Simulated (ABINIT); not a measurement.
## Run report: AlPt, optical-spectrum calculation (part 1 of 2)

The run: optical-spectrum calculation of AlPt (2 atoms in the cell). Method and program: Kohn-Sham DFT of a periodic cell, LDA, PseudoDojo NC SR LDA v0.4.1 standard, no spin polarisation (ABINIT 10.8.3).

The structure derives from a Materials Project entry.

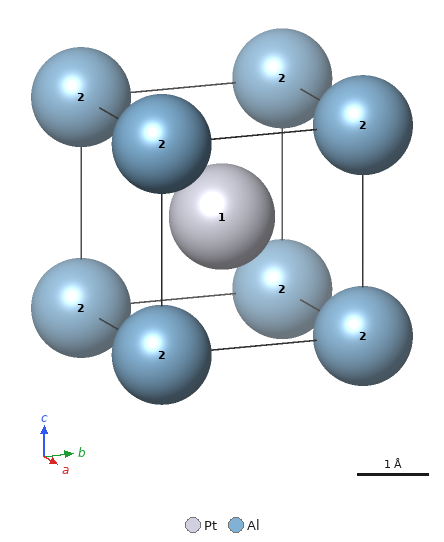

Figure 1. The structure (spheres-only view of the cell of the calculation, seen slightly off an axis; atoms are numbered from 1 in the order of the input).

**The input**
```
# Datasets
ndtset 3

# Pseudopotentials
pp_dirpath "./"
pseudos "Pt.upf, Al.upf"

# Structure
acell 3*1.0
rprim
     5.8421752417     0.0000000000     0.0000000000
     0.0000000000     5.8421752417     0.0000000000
     0.0000000000     0.0000000000     5.8421752417
ntypat 2
znucl 78 13
natom 2
typat 1 2
xred
            1/2            1/2            1/2
            0.0            0.0            0.0

# Plane-wave basis
ecut 952.398519 eV

# k points
ngkpt 16 16 16
nshiftk 1
shiftk 0.5 0.5 0.5
istwfk *1

# Exchange and correlation
ixc 7

# Bands and occupations
occopt 6
tsmear 0.1 eV

# SCF cycle
nstep 80

# Output
iomode 3
prteig 0
prtebands 0

# Dataset 1: ground state
nband1 15
tolvrs1 1.0e-12
prtden1 1
prtwf1 0
kptopt1 1

# Dataset 2: empty bands at fixed density
iscf2 -3
getden2 1
nband2 26
nbdbuf2 4
tolwfr2 1.0e-12
nstep2 120
prtden2 0
kptopt2 1

# Dataset 3: wave functions and velocity matrix elements in the full zone
optdriver3 8
wfk_task3 "wfk_optics_fullbz"
getwfk3 2
nband3 22
kptopt3 1
prtevk3 1
inclvkb3 2
```

**File optic.abi**
```
&FILES
 ddkfile_1 = 'runo_DS3_1_EVK.nc',
 ddkfile_2 = 'runo_DS3_2_EVK.nc',
 ddkfile_3 = 'runo_DS3_3_EVK.nc',
 wfkfile = 'runo_DS3_WFK.nc'
/
&PARAMETERS
 broadening = 0.005512,
 domega = 0.002,
 maxomega = 0.8,
 scissor = 0.000000,
 tolerance = 0.002
/
&COMPUTATIONS
 num_lin_comp = 1,
 lin_comp = 11,
 num_nonlin_comp = 0
/
```

Launch command:
```bash
abinit run.abi > log 2>&1
optic optic.abi > optic.log 2>&1
```

**The program's output**
```
.Version 10.8.3 of ABINIT
 DATASET    1 : space group Pm -3 m (#221); Bravais cP (primitive cubic)
================================================================================
 Values of the parameters that define the memory need for DATASET  1.
     intxc =       0    ionmov =       0      iscf =       7    lmnmax =       8
     lnmax =       8     mgfft =      32  mpssoang =       4    mqgrid =    3001
     natom =       2  nloc_mem =       1    nspden =       1   nspinor =       1
    nsppol =       1      nsym =      48    n1xccc =    2501    ntypat =       2
    occopt =       6   xclevel =       1
       mpw =        1993          nfft =       32768          nkpt =         120
================================================================================
================================================================================

 DATASET    2 : space group Pm -3 m (#221); Bravais cP (primitive cubic)
================================================================================
 Values of the parameters that define the memory need for DATASET  2.
     intxc =       0    ionmov =       0      iscf =      -3    lmnmax =       8
     lnmax =       8     mgfft =      32  mpssoang =       4    mqgrid =    3001
     natom =       2  nloc_mem =       1    nspden =       1   nspinor =       1
    nsppol =       1      nsym =      48    n1xccc =    2501    ntypat =       2
    occopt =       6   xclevel =       1
       mpw =        1993          nfft =       32768          nkpt =         120
================================================================================
================================================================================

 DATASET    3 : space group Pm -3 m (#221); Bravais cP (primitive cubic)
================================================================================
 Values of the parameters that define the memory need for DATASET  3.
     intxc =       0    ionmov =       0      iscf =       7    lmnmax =       8
     lnmax =       8     mgfft =      32  mpssoang =       4    mqgrid =    3001
     natom =       2  nloc_mem =       1    nspden =       1   nspinor =       1
    nsppol =       1      nsym =      48    n1xccc =    2501    ntypat =       2
    occopt =       6   xclevel =       1
       mpw =        1993          nfft =       32768          nkpt =         120
================================================================================
================================================================================

--------------------------------------------------------------------------------
------------- Echo of variables that govern the present computation ------------
--------------------------------------------------------------------------------
 -outvars: echo values of preprocessed input variables --------
            acell      1.0000000000E+00  1.0000000000E+00  1.0000000000E+00 Bohr
              amu      1.95080000E+02  2.69815390E+01
             ecut      3.50000000E+01 Hartree
           getden1          0
           getden2          1
           getden3          0
           getwfk1          0
           getwfk2          0
           getwfk3          2
             iscf1          7
             iscf2         -3
             iscf3          7
              ixc           7
           jdtset        1    2    3
                       outvar_i_n : Printing only first  50 k-points.
         kptrlatt       16    0    0      0   16    0      0    0   16
          kptrlen      9.34748039E+01
            natom           2
            nband1         15
            nband2         26
            nband3         22
           nbdbuf1          0
           nbdbuf2          4
           nbdbuf3          0
           ndtset           3
            ngfft          32      32      32
             nkpt         120
            nstep1         80
            nstep2        120
            nstep3         80
             nsym          48
           ntypat           2
                       prtocc : prtvol=0, do not print more k-points.
                       prtocc : prtvol=0, do not print more k-points.
                       prtocc : prtvol=0, do not print more k-points.
           occopt           6
        optdriver1          0
        optdriver2          0
        optdriver3          8
           prtden1          1
           prtden2          0
           prtden3          1
        prtebands           0
           prteig           0
           prtevk1          0
           prtevk2          0
           prtevk3          1
            prtwf1          0
            prtwf2          1
            prtwf3          1
            rprim      5.8421752417E+00  0.0000000000E+00  0.0000000000E+00
                       0.0000000000E+00  5.8421752417E+00  0.0000000000E+00
                       0.0000000000E+00  0.0000000000E+00  5.8421752417E+00
           shiftk      5.00000000E-01  5.00000000E-01  5.00000000E-01
          spgroup         221
           tolvrs1     1.00000000E-12
           tolvrs2     0.00000000E+00
           tolvrs3     0.00000000E+00
           tolwfr1     0.00000000E+00
           tolwfr2     1.00000000E-12
           tolwfr3     0.00000000E+00
           tsmear      3.67493222E-03 Hartree
            typat      1  2
         wfk_task1          0
         wfk_task2          0
         wfk_task3          7
                       outvars : Printing only first  50 k-points.
           xangst      1.5457729990E+00  1.5457729990E+00  1.5457729990E+00
                       0.0000000000E+00  0.0000000000E+00  0.0000000000E+00
            xcart      2.9210876208E+00  2.9210876208E+00  2.9210876208E+00
                       0.0000000000E+00  0.0000000000E+00  0.0000000000E+00
             xred      5.0000000000E-01  5.0000000000E-01  5.0000000000E-01
                       0.0000000000E+00  0.0000000000E+00  0.0000000000E+00
            znucl       78.00000   13.00000

================================================================================

 chkinp: Checking input parameters for consistency, jdtset=   1.

 chkinp: Checking input parameters for consistency, jdtset=   2.

 chkinp: Checking input parameters for consistency, jdtset=   3.

================================================================================
== DATASET  1 ==================================================================

--- !DatasetInfo
iteration_state: {dtset: 1, }
dimensions: {natom: 2, nkpt: 120, mband: 15, nsppol: 1, nspinor: 1, nspden: 1, mpw: 1993, }
cutoff_energies: {ecut:  35.0, pawecutdg:  -1.0, }
electrons: {nelect:   2.10000000E+01, charge:   0.00000000E+00, occopt:   6.00000000E+00, tsmear:   3.67493222E-03, }
meta: {optdriver: 0, ionmov: 0, optcell: 0, iscf: 7, paral_kgb: 0, }
...

 Exchange-correlation functional for the present dataset will be:
  LDA: Perdew-Wang 92 LSD fit to Ceperley-Alder data - ixc=7
  J.P.Perdew and Y.Wang, PRB 45, 13244 (1992)

 Real(R)+Recip(G) space primitive vectors, cartesian coordinates (Bohr,Bohr^-1):
 R(1)=  5.8421752  0.0000000  0.0000000  G(1)=  0.1711691  0.0000000  0.0000000
 R(2)=  0.0000000  5.8421752  0.0000000  G(2)=  0.0000000  0.1711691  0.0000000
 R(3)=  0.0000000  0.0000000  5.8421752  G(3)=  0.0000000  0.0000000  0.1711691
 Unit cell volume ucvol=  1.9939935E+02 bohr^3
 Angles (23,13,12)=  9.00000000E+01  9.00000000E+01  9.00000000E+01 degrees

 getcut: wavevector=  0.0000  0.0000  0.0000  ngfft=  32  32  32
         ecut(hartree)=     35.000   => boxcut(ratio)=   2.05673

--- Pseudopotential description ------------------------------------------------
- pspini: atom type   1  psp file is ./Pt.upf
  78.00000  18.00000  180309                  znucl, zion, pspdat
12 -1012 3 -1 1340                            pspcod,pspxc,lmax,lloc,mmax
     nproj     2     2     2     2

- pspini: atom type   2  psp file is ./Al.upf
  13.00000   3.00000  180309                  znucl, zion, pspdat
12 -1012 2 -1 1854                            pspcod,pspxc,lmax,lloc,mmax
     nproj     2     2     2     0

   5.69248616E+02                                ecore*ucvol(ha*bohr**3)
--------------------------------------------------------------------------------

================================================================================

--- !BeginCycle
iteration_state: {dtset: 1, }
solver: {iscf: 7, nstep: 80, nline: 4, wfoptalg: 0, }
tolerances: {tolvrs: 1.00E-12, }
...

     iter   Etot(hartree)      deltaE(h)  residm     vres2
 ETOT  1  -132.97219581912    -1.330E+02 2.404E-01 1.400E+02
 ETOT  2  -133.03578382316    -6.359E-02 7.651E-02 2.895E+02
 ETOT  3  -133.11719053706    -8.141E-02 1.305E-02 2.642E+00
 ETOT  4  -133.11782282680    -6.323E-04 5.450E-03 6.062E-02
 ETOT  5  -133.11783737523    -1.455E-05 2.587E-03 4.200E-03
 ETOT  6  -133.11783850665    -1.131E-06 6.370E-03 5.988E-06
 ETOT  7  -133.11783850817    -1.523E-09 1.600E-03 1.032E-07
 ETOT  8  -133.11783850820    -3.104E-11 3.867E-03 5.084E-11
 ETOT  9  -133.11783850820     6.224E-12 1.010E-03 6.342E-12
 ETOT 10  -133.11783850820    -1.904E-12 1.098E-03 6.444E-15

 At SCF step   10       vres2   =  6.44E-15 < tolvrs=  1.00E-12 =>converged.

 Cartesian components of stress tensor (hartree/bohr^3)
  sigma(1 1)=  3.96993648E-04  sigma(3 2)=  0.00000000E+00
  sigma(2 2)=  3.96993648E-04  sigma(3 1)=  0.00000000E+00
  sigma(3 3)=  3.96993648E-04  sigma(2 1)=  0.00000000E+00
```
